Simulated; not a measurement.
TiAs: geometry relaxation (part 2 of 2)

The same run, continued: TiAs (P6₃/mmc, 4 atoms in the cell); DFT r2SCAN, scalar-relativistic, plane waves, PAW, no spin polarisation; cutoff 500 eV, 12×12×8 k-mesh, Gaussian smearing of 0.1 eV. The structure derives from a Materials Project entry. It belongs to a series of runs on one base structure; here: volume × 0.91, shape and atoms relaxed.

Geometry of the input (Å; fractional positions):
```
3.5330  0.0000  0.0000
-1.7665  3.0597  0.0000
0.0000  0.0000  5.9330
Ti 0.0000  0.0000  0.5000
Ti 0.0000  0.0000  0.0000
As 0.6667  0.3333  0.7500
As 0.3333  0.6667  0.2500
```

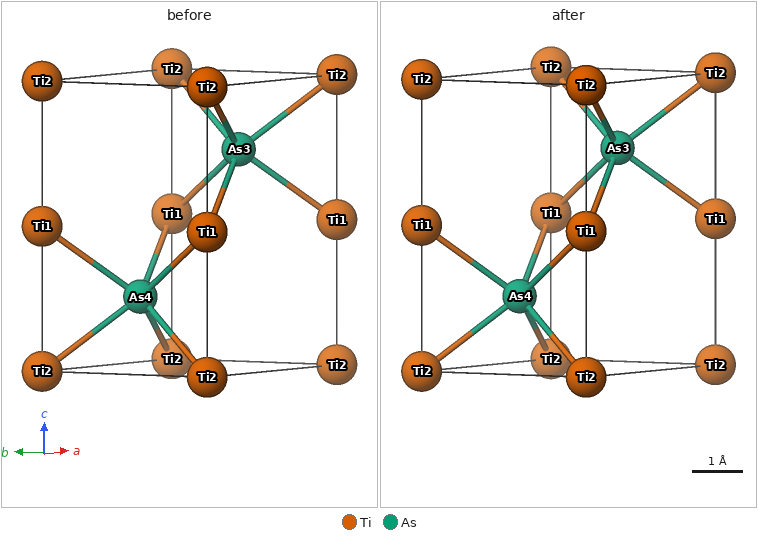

Figure 1. Before (left) and after (right) the relaxation, at one scale (ball-and-stick view of the cell of the calculation, seen at an oblique angle). The atoms keep their places relative to the cell (all moves are under 0.005 Å). The drawn cell changes at constant volume: a = b 3.533 → 3.522 Å (−0.3 %), c 5.933 → 5.971 Å (+0.6 %). The space group stays P6_3/mmc (No. 194). Over 1 geometry step the energy falls by 1.0 meV per cell of the calculation. All forces vanish by symmetry, so only the cell relaxes. The pressure goes from 14.18 to 13.98 GPa. A last SCF at the same geometry on a re-selected plane-wave basis shifts the energy by +0.0 meV per cell of the calculation. (Atoms are counted from 1 in the order of the input.)

```
basis re-selected at this cell: Δ(F+E_penalty+E_count) = +2.378e-5 eV, ΔP = +0.000 GPa vs the last step (what re-selecting the basis moved, of the pressure what is left beyond the Pulay correction that the steps carried, after the strain that the cell walked since its last selection, with what the two solves' SCF thresholds leave and, on support functions, any second-order correction that the steps lacked; it is no measure of the basis error at this ecutwfc). This SCF's stress stands 5.65e-2 GPa from its target on what of the cell is left free (relax.cell.stress_tol is 1.00e-1 GPa) and its largest allowed force component is 3.24e-17 eV/Å (relax.f_tol is 1.00e-2 eV/Å): within both
SCF converged after 5 iterations
Free energy (F): -14741.898888 eV
Harris-Foulkes:  -14741.898888 eV  (|F-HF|=4.18e-11)
Internal energy: -14741.884477 eV  (E = F + TS)
E sigma→0 (E₀):  -14741.891683 eV
Entropy (-TS):   -0.014411 eV (-3.603 meV/atom)
Fermi energy:    15.022624 eV
--- Per-component energies (eV) ---
  E_band       = -663.454109
  E_kinetic    = 764.770144
  E_local      = -4426.866355  (includes V_loc(G=0)·N_el)
  E_nonlocal   = -1325.020653
  E_hartree    = 2330.884112
  E_xc         = -341.192688
  E_vxc        = -443.869829  (∫ρ·V_xc dr)
  E_paw        = -5809.916690  (= ΣΔE_a)
  E_vpaw       = 78.563982  (= ΣTr[D̂ρ^β])
  E_aug_tail   = 0.000192  (compensation charges beyond the density's cutoff)
  E_vtau       = 27.200064  (kinetic-family band-sum trace: ∫τ·v_τ [+ j·A + Jᵃ·Aᵃ] dr)
  E_ewald      = -5931.120809
  E_core_change = -3.421730  (= ΣΔE_core)
  E_smearing   = -0.014411  (= −TS)
  E_closure    = -0.000000  (closes the sum)
  Σ components = -14741.898888   (vs F -14741.898888, Δ=0.00e0)
--- Forces (eV/Å), atoms counted from 1 ---
  atom   1  Ti    -0.00000000     0.00000000     0.00000000
  atom   2  Ti    -0.00000000     0.00000000    -0.00000000
  atom   3  As    -0.00000000     0.00000000     0.00000000
  atom   4  As     0.00000000    -0.00000000    -0.00000000
  max |Σ_I F_I| component: 2.31e-18 eV/Å
--- Stress (GPa, compression-positive) ---
       14.008945       0.000000      -0.000000
        0.000000      14.008945       0.000000
       -0.000000       0.000000      13.924221
  P = ⅓ Tr σ = 13.9807 GPa (139.807 kbar)
--- Band table (eV; the first three rows and the last of 95) ---
  k-point 0: bands = ["-44.6241", "-44.5894", "-21.1987", "-21.1987", "-21.1806", "-21.1806", "-21.1751", "-21.1751", "-21.1628", "-21.1590", "-21.1524", "-21.1524", "-19.9284", "-19.8542", "-19.8542", "-19.8170", "-19.8170", "-19.5930", "0.9586", "3.3835", "8.1590", "11.8251", "11.8251", "13.3445", "14.9142", "14.9142", "14.9249", "14.9249", "15.5962", "16.1056", "16.1056", "16.7676", "16.7676"]
  k-point 1: bands = ["-44.6228", "-44.5908", "-21.1986", "-21.1986", "-21.1840", "-21.1840", "-21.1715", "-21.1715", "-21.1626", "-21.1591", "-21.1526", "-21.1526", "-19.9160", "-19.8528", "-19.8528", "-19.8184", "-19.8184", "-19.6062", "1.0218", "3.2270", "8.4022", "11.8879", "11.8879", "13.2046", "14.5591", "14.5591", "14.9600", "14.9600", "15.5337", "16.2309", "16.2309", "16.9894", "16.9894"]
  k-point 2: bands = ["-44.6190", "-44.5945", "-21.1982", "-21.1982", "-21.1886", "-21.1886", "-21.1664", "-21.1664", "-21.1621", "-21.1594", "-21.1536", "-21.1536", "-19.8805", "-19.8488", "-19.8488", "-19.8225", "-19.8225", "-19.6434", "1.2084", "2.8408", "9.0443", "12.0751", "12.0751", "12.7202", "13.9337", "13.9337", "15.0940", "15.0940", "15.5275", "16.1245", "16.1245", "17.5087", "17.6821"]
  k-point 94: bands = ["-44.5970", "-44.5970", "-21.2080", "-21.2080", "-21.1954", "-21.1954", "-21.1538", "-21.1538", "-21.1524", "-21.1524", "-21.1494", "-21.1494", "-19.9361", "-19.9361", "-19.9054", "-19.9054", "-19.7068", "-19.7068", "3.6541", "3.6541", "9.6669", "9.6669", "10.6409", "10.6409", "11.7224", "11.7224", "15.2803", "15.2803", "16.2805", "16.2805", "17.2177", "17.2177", "17.3499"]
--- Relaxed structure (2 steps of the walk, 2 accepted, 1 SCFs on fresh bases) ---
  F+E_penalty+E_count = -14741.89888829 eV   max|allowed force component| = 3.238e-17 eV/Å   (the final SCF, on the basis selected at the relaxed cell)
  cell:  # Å, volume = 64.1354 Å³
    - [3.5218268945836617, 0.0, 0.0]
    - [-1.7609134472918309, 3.049991558440712, 0.0]
    - [0.0, 0.0, 5.970777763652819]
  atoms:
    - { symbol: Ti, position: [-3.6669498522668774e-35, -6.5568329313172865e-37, 0.5000000000000001] }
    - { symbol: Ti, position: [-3.6669498522668774e-35, -6.5568329313172865e-37, -1.6906797260380435e-37] }
    - { symbol: As, position: [0.6666666666666667, 0.3333333333333333, 0.7500000000000002] }
    - { symbol: As, position: [0.3333333333333333, 0.6666666666666667, 0.25000000000000006] }
```

## Trajectory as extended XYZ (Å, eV, eV/Å), 3 frames, from step=1 to step=3
```
4
Lattice="3.5330 0.0000 0.0000 -1.7665 3.0597 0.0000 0.0000 0.0000 5.9330" Properties=species:S:1:pos:R:3:forces:R:3 step=1 energy=-14741.89795 pressure_GPa=14.18
Ti    0.0000    0.0000    2.9665    0.0000   0.0000   0.0000
Ti    0.0000    0.0000    0.0000    0.0000   0.0000   0.0000
As    1.7665    1.0199    4.4498    0.0000   0.0000   0.0000
As    0.0000    2.0398    1.4833    0.0000   0.0000   0.0000
4
Lattice="3.5218 0.0000 0.0000 -1.7609 3.0500 0.0000 0.0000 0.0000 5.9708" Properties=species:S:1:pos:R:3:forces:R:3 step=2 energy=-14741.89891 pressure_GPa=13.98
Ti    0.0000    0.0000    2.9854    0.0000   0.0000   0.0000
Ti    0.0000    0.0000    0.0000    0.0000   0.0000   0.0000
As    1.7609    1.0167    4.4781    0.0000   0.0000   0.0000
As    0.0000    2.0333    1.4927    0.0000   0.0000   0.0000
4
Lattice="3.5218 0.0000 0.0000 -1.7609 3.0500 0.0000 0.0000 0.0000 5.9708" Properties=species:S:1:pos:R:3:forces:R:3 step=3 energy=-14741.89889 pressure_GPa=13.98
Ti    0.0000    0.0000    2.9854    0.0000   0.0000   0.0000
Ti    0.0000    0.0000    0.0000    0.0000   0.0000   0.0000
As    1.7609    1.0167    4.4781    0.0000   0.0000   0.0000
As    0.0000    2.0333    1.4927    0.0000   0.0000   0.0000
```

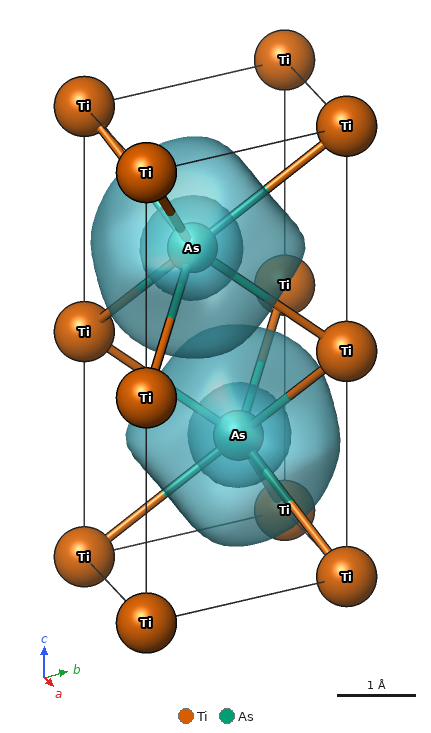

Figure 2. Isosurface of the electron localisation function at 0.55 (cyan), seen slightly off an axis. Core shells and regions of very low density are left out. Sticks mark near contacts. The outline is the cell set on symmetry axes. Along the contacts the grid gives the following. Ti–As (2.52 Å): the ELF is about 0.45 at the midpoint (no shared pair; the contact is polar). In a PAW calculation such maps are meaningful between the atoms, not at the nuclei.

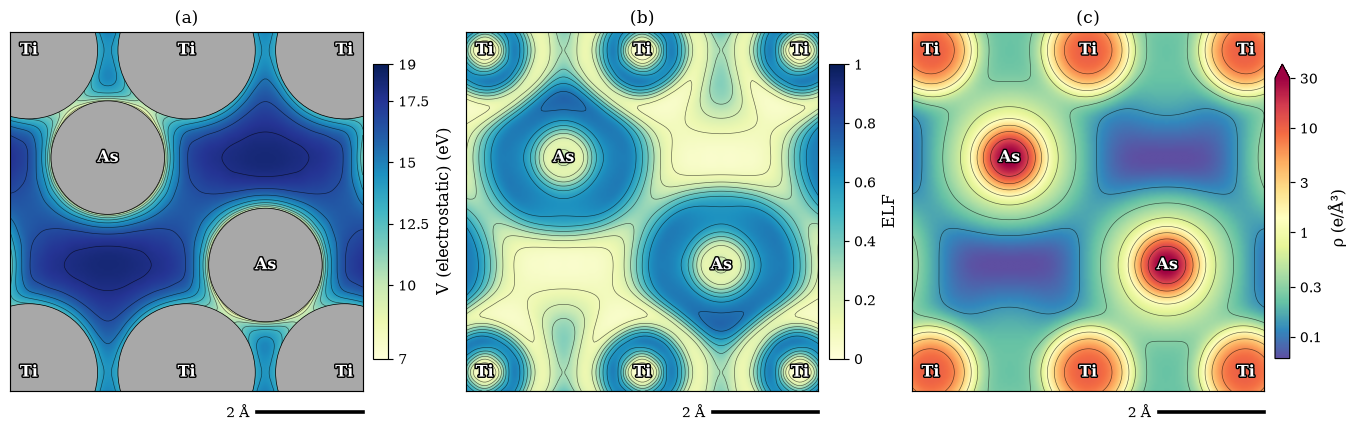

Figure 3. (a) electrostatic potential energy of an electron; (b) ELF; (c) valence pseudo-density on the (110) plane of the conventional cell. Grey discs, where drawn, cover atomic cores. Atoms in the plane: Ti and As. Ti–As (2.52 Å): ρ at the midpoint is about 0.4 e/Å³; the ELF is about 0.45 at the midpoint (no shared pair; the contact is polar). Away from the nuclei the density in this plane falls to 0.06 e/Å³ at its lowest. The strong features right at Ti lie inside the PAW spheres (semicore, d or f shells) and say nothing about bonding. Outside the cores the potential energy rises away from the atoms and is highest about 2.0 Å from the nearest atoms; outside the discs it spans about 11 eV, and its zero is arbitrary.

Cost: the r2SCAN fixed-volume relaxation behind this (4 atoms in its input) took 3.4 min of wall time on one thread of AMD EPYC (Zen 3), with a peak memory of 0.67 GiB. Launch command: `dft run input.yaml --threads 1 --pin off --max-ram 2560MiB --backend cpu --events-out ev --progress --plain --runs-dir out`. The host was shared, and the program was a development build.
